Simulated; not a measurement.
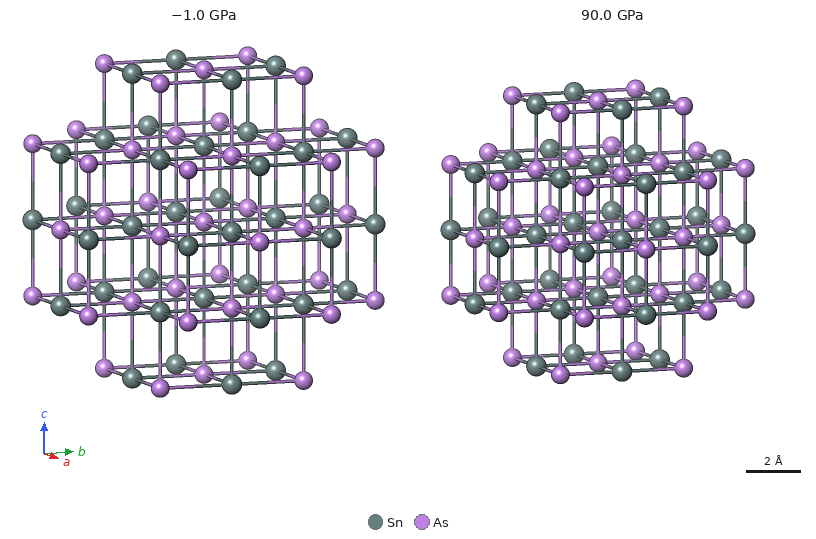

Solid SnAs (set up in Fm-3m), relaxed (cell and atoms) at several target pressures. The picture shows the first and the last member. A ball-and-stick model of the conventional cell (4 times the calculation's cell), seen slightly off an axis. Lengths and directions refer to the drawn axes.

Computed with an electronic-structure code: DFT PBEsol, scalar-relativistic, plane waves, PAW. (plane-wave cutoff 420 eV; k-point mesh 12 × 12 × 12 at −1.0 to 12.0, 14 × 14 × 14 at 25.0 to 90.0 GPa; occupations gaussian; smearing width 0.1 eV; no spin polarisation; cell and atoms relaxed; force threshold 0.008 eV/Å)

| pressure (GPa) | volume (Å³/atom) | a (Å) |
| --- | --- | --- |
| −1.0 | 23.627 | 5.739 |
| 0.0 | 23.308 | 5.713 |
| 1.0 | 22.990 | 5.687 |
| 4.0 | ? | ? |
| 12.0 | 20.613 | 5.484 |
| 25.0 | 18.906 | 5.328 |
| 50.0 | 16.892 | 5.132 |
| 90.0 | 15.014 | 4.934 |

Question: Fill in the missing row.

Answer: Murnaghan's form V = V₀(1 + B′P/B₀)^(−1/B′), with V₀ = 23.308 Å³ from the row at zero pressure, fits the other rows with B₀ = 76.6 GPa and B′ = 3.93 (largest miss 0.026 Å³). At 4.0 GPa it gives 23.308 × (1 + 3.93 × 4.0/76.6)^(−1/3.93) = 22.227 Å³ per atom. The calculation gives 22.192 Å³/atom (a = 5.620 Å). The estimate is 0.035 Å³/atom too high. From the first member to the last: As–Sn 2.869 → 2.467 Å.

The whole series:

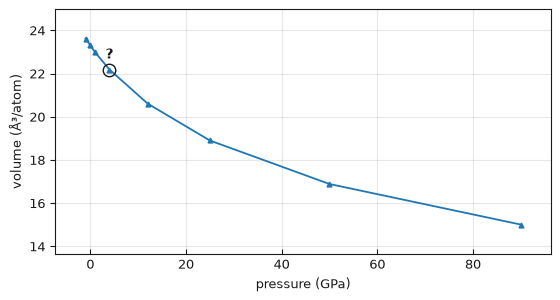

Each member starts from this one structure; whether another phase lies lower wasn't checked.

Run times: 8 of the runs behind this (inputs of 2 atoms) took 14 to 36 s of wall time each (median 24 s), on one thread of Arm Neoverse N1 or Arm Neoverse V1. Among them: PBEsol cell relaxation, 14 s. Launch command of the longest: `dft run input.yaml --threads 1 --pin off --max-ram 2560MiB --backend cpu --events-out ev --progress --plain --runs-dir out`. The hosts were shared, and the program was a development build.
